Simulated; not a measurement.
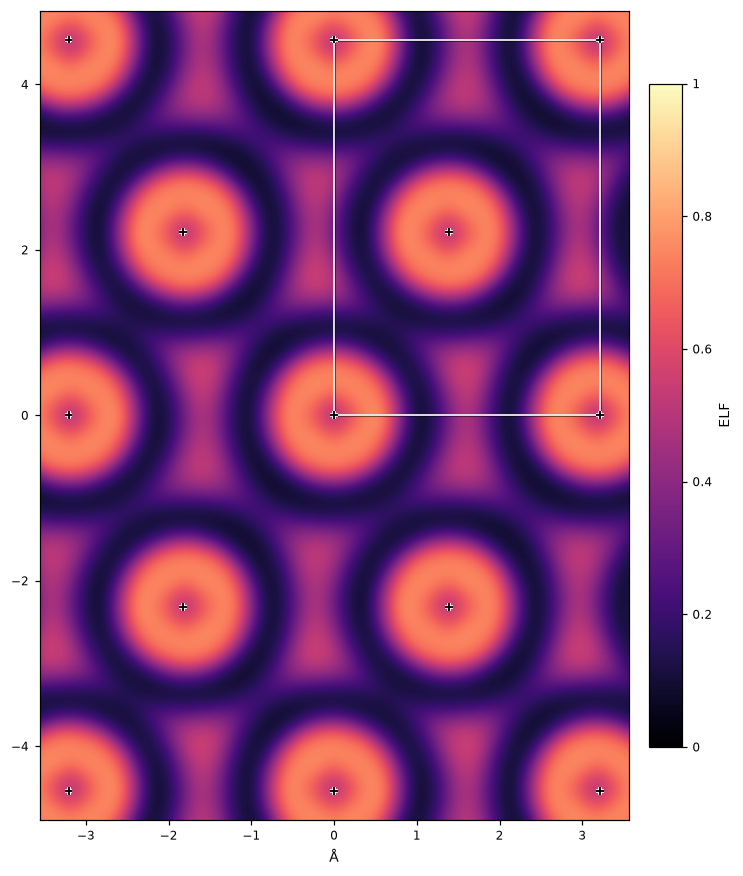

The ELF on a plane through atoms (crosses mark nuclei in the plane).

All numbers below come from DFT PBEsol, scalar-relativistic, plane waves, PAW.

Candidates:
A. ZnSe, a = 4.13 Å, b = 4.13 Å, c = 5.67 Å, α = 90.00°, β = 90.00°, γ = 90.00°. Space group P2₁/m; a point of a scan over the structure, not its minimum; a structure from a database of computed crystals, not necessarily the ambient phase; changed on purpose from its base cell (mode 11 frozen in at -0.045 Å, equal normal strain along x, y and z +0.0250); not relaxed (largest force 0.7 eV/Å); computed pressure about −4 GPa in this cell; PAW files of the earlier set (soft_1).
B. Ge, a = 4.01 Å, b = 4.01 Å, c = 5.68 Å, α = 90.00°, β = 90.00°, γ = 90.00°. Space group P1; a point of a scan over the structure, not its minimum; not relaxed (largest force 0.9 eV/Å); PAW files of the earlier set (soft_1).
C. Ti, a = 3.21 Å, b = 3.21 Å, c = 3.21 Å, α = 90.00°, β = 90.00°, γ = 90.00°. Space group P2₁/m; a point of a scan over the structure, not its minimum; not relaxed (largest force 1.2 eV/Å); computed without spin polarisation; PAW files of the earlier set (soft_1).

Which system is this?

Candidate C: Ti on the (110) plane of the conventional cell, which holds Ti. Ti–Ti (2.61 Å): the ELF is about 0.15 at the midpoint (no localised pair shows between them). Ti–Ti (2.70 Å): the ELF is about 0.15 at the midpoint (no shared electron pair shows on this line).

Cost: 3 timed runs behind this (PBEsol single point; inputs of 2 to 4 atoms) took 33 s to 4.4 min of wall time each, on 2 threads of Arm Neoverse N1. Launch command: `dft run input.yaml --threads 2 --pin off --max-ram 4096MiB --backend cpu --events-out ev --progress --plain --runs-dir out`. The hosts were shared, and the program was a development build.
